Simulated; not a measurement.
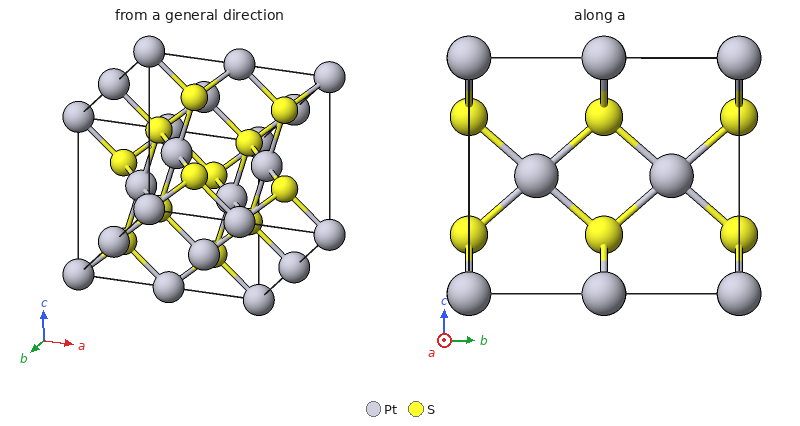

A ball-and-stick rendering, viewed from a general direction and along the a axis. One unit cell is framed, with atoms on its boundary repeated.

Sticks mark Pt–S up to 2.91 Å (cut-off distances).

The composition is PtS.

Give the coordination environment of S.

Each S has four Pt in a distorted tetrahedral arrangement.

What is the coordination of Pt?

Four S in a distorted square planar arrangement.

What kind of network do the bonds form?

The bonds build a three-dimensional framework.

The model was built from a structure listed in the Materials Project. This is the structure after a relaxation with the program, DFT, PBEsol, plane waves, PAW.

Time and hardware: the PBEsol relaxation behind this (16 atoms in its input) needed 3.2 min on one NVIDIA H100 GPU, with 2 threads of AMD EPYC 7R13 (Zen 3). The host was shared, so the time is rough. The program was a development build.
